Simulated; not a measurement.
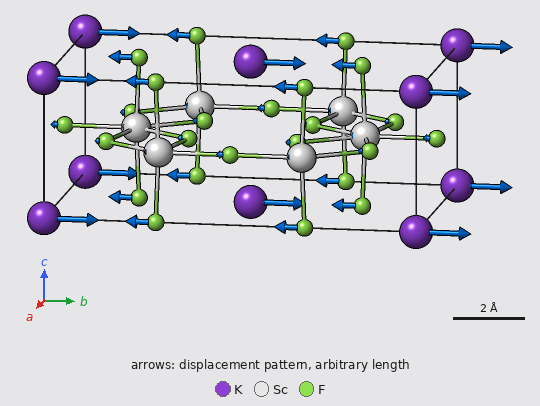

One vibrational mode of a crystal of KSc₂F₇ at the zone centre. The blue arrows give the relative displacements of the atoms. The picture is a ball-and-stick view of the conventional cell (2 times the calculation's cell), seen slightly off an axis. Lengths and directions refer to the drawn axes. Only the shorter bonds are drawn.

Level of theory: DFT PBE, scalar-relativistic, plane waves, PAW. Settings: plane-wave cutoff 420 eV; k-point mesh 4 × 4 × 6; occupations gaussian; smearing width 0.05 eV; no spin polarisation.

Frequencies are those without the non-analytic (LO–TO) term.

### What mode is this, and where does it lie in the spectrum?

This is the B₂u mode at 102 cm⁻¹, optical level 4 of 27, counted from below, infrared-active by symmetry. The K sublattice moves against the F (4i) and F (2c) and F (8q) and Sc sublattices, along b; the kinetic energy is shared as K 73 %, F 27 %.

Run time: the PBE phonon run behind this needed 72 s (wall time) on 2 threads of Intel Xeon 6975P-C (Granite Rapids), with a peak memory of 0.66 GiB. The host was shared with other jobs. The program was a development build.
